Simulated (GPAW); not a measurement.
# Pb (P6_3/mmc) in GPAW: equation of state

Aim: energy against volume of Pb in PBEsol, for its equilibrium volume and stiffness.

All numbers are computed with GPAW 26.7.0; they aren't measurements. Logs are shortened: lines on timing, memory, paths and dates and some standing lists are left out, and cuts for length are marked. The log counts tension as positive stress, the text compression.

## Step 1: Starting point

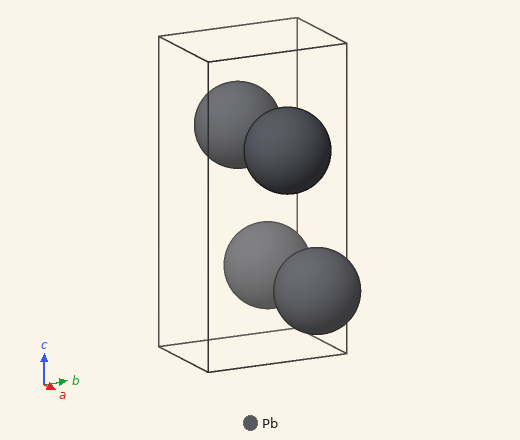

The structure, seen slightly off an axis (lead dark grey).

This isn't the form of Pb at room conditions, which is fcc.

## Step 2: Equation of state, PBEsol

run.py reads:

```python
from ase import Atoms
from ase.eos import EquationOfState
from ase.io import Trajectory
from ase.units import GPa
from gpaw import GPAW, PW, setup_paths

setup_paths.insert(0, '.')

atoms = Atoms(['Pb', 'Pb'],
              cell=[[3.48, 0.0, 0.0],
                    [-1.74, 3.0137684052, 0.0],
                    [0.0, 0.0, 5.59]],
              scaled_positions=[[0.6666666667, 0.3333333333, 0.75],
                                [0.3333333333, 0.6666666667, 0.25]],
              pbc=True)

traj = Trajectory('eos.traj', 'w')
volumes, energies = [], []
for x in [0.94, 0.96, 0.98, 1.0, 1.02, 1.04, 1.06]:
    a = atoms.copy()
    a.set_cell(atoms.cell * x**(1 / 3), scale_atoms=True)
    calc = GPAW(mode=PW(600),
                xc='PBEsol',
                kpts={'size': (9, 9, 5), 'gamma': True},
                occupations={'name': 'fermi-dirac', 'width': 0.05},
                nbands=24,
                convergence={'density': 1e-05, 'energy': 1e-05},
                maxiter=150,
                txt=f'eos-{x:.2f}.txt')
    a.calc = calc
    energies.append(a.get_potential_energy(force_consistent=True))
    volumes.append(a.get_volume())
    p = -a.get_stress()[:3].mean() / GPa
    calc.write(f'eos-{x:.2f}.gpw')
    traj.write(a)
    print(f'{x:.2f} {volumes[-1]:10.4f} A^3 {energies[-1]:14.6f} eV {p:9.3f} GPa', flush=True)

v0, e0, B = EquationOfState(volumes, energies, eos='birchmurnaghan').fit()
print(f'V0 = {v0:.4f} A^3, E0 = {e0:.6f} eV, B0 = {B / GPa:.2f} GPa')
```

Potentials or basis: PAW data sets generated in the run's folder for this functional, pw.

Run with:

```bash
$ gpaw-setup -f PBEsol Pb
$ OMP_NUM_THREADS=1 python run.py
```

What it wrote:

```text
__  _  _
 | _ |_)|_||  |
 |__||  | ||/\| - 26.7.0

Input parameters:
  mode=PW(ecut=600.0),
  convergence={'density': 1e-05, 'energy': 1e-05},
  kpts=MonkhorstPack(size=(9, 9, 5), gamma=True),
  maxiter=150,
  nbands=24,
  occupations=Occupations(name='fermi-dirac', width=0.05),
  xc=XC(name='PBEsol')

Diagonalizing LCAO Hamiltonian
Converting LCAO to pw mode

           Pb

        Pb

Atoms  # Å, Bohr magnetons
|   | symbol |         x |        y |        z |    initial magnetic moments |
|---|--------|-----------|----------|----------|-----------------------------|
| 0 |     Pb |  1.704480 | 0.984082 | 4.106915 | ( 0.0000,  0.0000,  0.0000) |
| 1 |     Pb | -0.000000 | 1.968164 | 1.368972 | ( 0.0000,  0.0000,  0.0000) |

Unit cell  # Å
| periodic |         x |        y |        z |  lengths |     angles |
|----------|-----------|----------|----------|----------|------------|
|      yes |  3.408960 | 0.000000 | 0.000000 | 3.408960 |  90.000000 |
|      yes | -1.704480 | 2.952246 | 0.000000 | 3.408960 |  90.000000 |
|      yes |  0.000000 | 0.000000 | 5.475886 | 5.475886 | 120.000000 |

Number of symmetries: 12
Symmetry operations  # r_c * U_cc + t_c -> r_c
|    | kind |            matrix            |
|----|------|------------------------------|
|  0 |  σ   |  1, 1, 0,  0,-1, 0,  0, 0, 1 |
|  1 |  S6  |  1, 1, 0, -1, 0, 0,  0, 0,-1 |
|  2 |  E   |  1, 0, 0,  0, 1, 0,  0, 0, 1 |
|  3 |  C2  |  1, 0, 0, -1,-1, 0,  0, 0,-1 |
|  4 |  C2  |  0, 1, 0,  1, 0, 0,  0, 0,-1 |
|  5 |  C3  |  0, 1, 0, -1,-1, 0,  0, 0, 1 |
|  6 |  S6  |  0,-1, 0,  1, 1, 0,  0, 0,-1 |
|  7 |  σ   |  0,-1, 0, -1, 0, 0,  0, 0, 1 |
|  8 |  σ   | -1, 0, 0,  1, 1, 0,  0, 0, 1 |
|  9 |  i   | -1, 0, 0,  0,-1, 0,  0, 0,-1 |
| 10 |  C3  | -1,-1, 0,  1, 0, 0,  0, 0, 1 |
| 11 |  C2  | -1,-1, 0,  0, 1, 0,  0, 0,-1 |

BZ-sampling:
  Number of BZ points: 405
  Number of IBZ points: 50

  Monkhorst-Pack size: [9, 9, 5]
  Monkhorst-Pack shift: [0, 0, 0]

K-points  # in reciprocal-cell coordinates
|     |                                coordinates |     weight |
|-----|--------------------------------------------|------------|
|   0 | (  0.00000000,   0.00000000,   0.00000000) | 0.00246914 |
|   1 | (  0.00000000,   0.00000000,   0.20000000) | 0.00493827 |
|   2 | (  0.00000000,   0.00000000,   0.40000000) | 0.00493827 |
|   3 | (  0.11111111,   0.00000000,  -0.40000000) | 0.01481481 |
|   4 | (  0.11111111,   0.00000000,  -0.20000000) | 0.01481481 |
|   5 | (  0.11111111,   0.00000000,   0.00000000) | 0.01481481 |
|   6 | (  0.11111111,   0.00000000,   0.20000000) | 0.01481481 |
|   7 | (  0.11111111,   0.00000000,   0.40000000) | 0.01481481 |
|   8 | (  0.22222222,  -0.11111111,   0.00000000) | 0.01481481 |
|   9 | (  0.22222222,  -0.11111111,   0.20000000) | 0.02962963 |
| ... |                                            |            |
|  49 | (  0.44444444,   0.44444444,   0.40000000) | 0.02962963 |

Plane wave coefficients: 1860
Cutoff: 600.0 eV

Spin-components: 1 (collinear spins)
Bands:           24
Projectors:      12
Spin-degeneracy: 2
Datatype:        complex128

Parallelization:
  kpt:    1
  domain: 1
  band:   1

Density:
  Valence electrons: 28.0
  Components: 1
  Grid points: [20 20 32]
  Charge: 0.0  # |e|

Potential:
  Grid points: [20 20 32]

species:
  Pb:
    name:    Lead
    Z:       82.0
    valence: 14
    core:    68
    charge:  0.0  # [|e|]
    compensation charges:
      type: gauss
      rc: 0.38  # [Å]
      lmax: 2
    cutoffs:
      filter: 2.36  # [Å]
      core: 2.43  # [Å]
    projectors
    | kind |    occ | energy [eV] | rcut [Å] |
    |------|--------|-------------|----------|
    |   6s |  2.000 |     -12.024 |    1.259 |
    |   6p |  2.000 |      -3.525 |    1.275 |
    |   5d | 10.000 |     -21.194 |    1.217 |
    |    s |        |      15.187 |    1.259 |
    |    p |        |      23.686 |    1.275 |
    |    d |        |       6.017 |    1.217 |

    Using partial waves for Pb as LCAO basis

Reference energy: -1134245.988521  # eV

eigensolver:
  PPCG
  Converge bands: occupied
  niter=2

density mixing:
  MSR1-Mixer
  Pratt-step length: 0.05
  Maximum mixing coefficient: 0.75
  Old densities: 10
  SVD Regularization: 0.005
  Good broyden scale: 1.0
  Trust region scale: 1.0
  Backstep threshold: 4.0
  History deletion threshold: 6.0
  Fourier metric: weight=20.0, sigma=0.015

occupation numbers:
  Fermi-Dirac:
    width: 0.0500  # eV

poisson solver:
  ecut: 4800.0  # eV

xc functional:
  name: PBEsol with 2 nearest neighbor stencil

convergence criteria:
- Maximum integral of absolute [dens]ity change: 1e-05 electrons / valence electron
- Maximum [total energy] change in last 3 cyles: 1e-05 eV / valence electron
- Maximum integral of absolute [eigenst]ate change: 4e-08 eV^2 / valence electron
maximum number of iterations: 150

SCF iterations
|iter     | |      energy | eigst |  dens |
|---------|-|-------------|-------|-------|
|iter:   1| |   -8.430229 | -0.00 |       |
|iter:   2| |   -8.429898 | -2.11 | -1.75 |
|iter:   3| |   -8.392617 | -2.46 | -1.78 |
|iter:   4| |   -8.391659 | -3.37 | -2.29 |
|iter:   5| |   -8.391790 | -4.21 | -2.68 |
|iter:   6| |   -8.391799c| -6.10 | -3.79 |
|iter:   7| |   -8.391800c| -6.71 | -4.21 |
|iter:   8| |   -8.391800c| -7.13 | -4.51 |
|iter:   9| |   -8.391800c| -7.75c| -5.18c|

Converged in 9 steps
Energy contributions relative to reference atoms: (reference = -1134245.988521)

Energy contributions:
  Kinetic:          21.262453
  Coulomb:         -19.828152
  Zero:             -0.029254
  External:          0.000000
  Xc:               -9.792551
  Entropy:          -0.008592
  Spinorbit:         0.000000
  ----------------------------
  Free energy:      -8.396096
  Extrapolated:     -8.391800

dipole moment: (0.000003, 0.000004, 0.000008)  # |e|*Ang

Fermi level: 8.549
Eigenvalues  # (at kpt = [0.000, 0.000, 0.000])
| band index |      eig [eV] | occ [0-2] |
|------------|---------------|-----------|
|          0 |        -8.544 |     2.000 |
|        ... |               |           |
|          5 |        -8.438 |     2.000 |
|          6 |        -8.376 |     2.000 |
|          7 |        -8.376 |     2.000 |
|          8 |        -8.140 |     2.000 |
|          9 |        -8.140 |     2.000 |
|         10 |        -3.808 |     2.000 |
|         11 |         0.605 |     2.000 |
|         12 |         3.920 |     2.000 |
|         13 |        14.475 |     0.000 |
|         14 |        14.475 |     0.000 |
|         15 |        16.519 |     0.000 |
|         16 |        16.519 |     0.000 |
|         17 |        17.262 |     0.000 |
|         18 |        17.746 |     0.000 |
|         19 |        17.760 |     0.000 |
|         20 |        20.351 |     0.000 |
|        ... |               |           |
|         23 |        22.092 |     0.000 |

No gap
No difference between direct/indirect transitions

Stress tensor  # eV/Ang^3
|         x |         y |         z |
|-----------|-----------|-----------|
| -0.017191 |  0.000000 |  0.000000 |
| -0.000000 | -0.017191 | -0.000000 |
|  0.000000 | -0.000000 | -0.047710 |

# Writing to eos-0.94.gpw (mode='')
```

Wall time 3.6 min (1 thread of AMD EPYC 7R43 (Zen 3), shared host); peak memory 0.35 GiB.

Results:

```yaml
Equilibrium_volume: 29.78 Å³/atom
Bulk_modulus_at_fixed_shape_and_positions: 46 GPa
Pressure_derivative_of_the_bulk_modulus: 5.3
```

Energy against volume, from the lowest point:
```tsv
volume (Å³/atom)	energy (meV/atom)
27.555	28.02
28.141	14.50
28.727	5.67
29.314	1.01
29.900	0.00
30.486	2.21
31.073	7.32
```

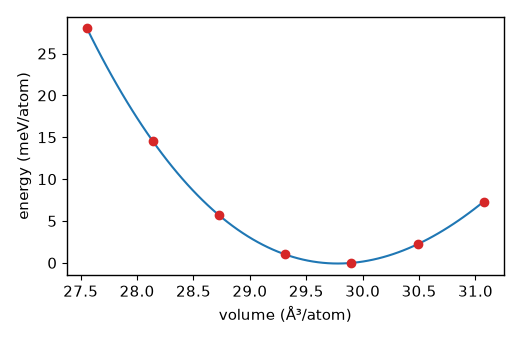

Energy against volume with the fitted curve.

Caveat: the cell was scaled at fixed shape and fractional positions, which overstates the stiffness of a crystal with free parameters, most of all of layers and chains. Spin-orbit coupling is left out, which matters for the levels of Pb.
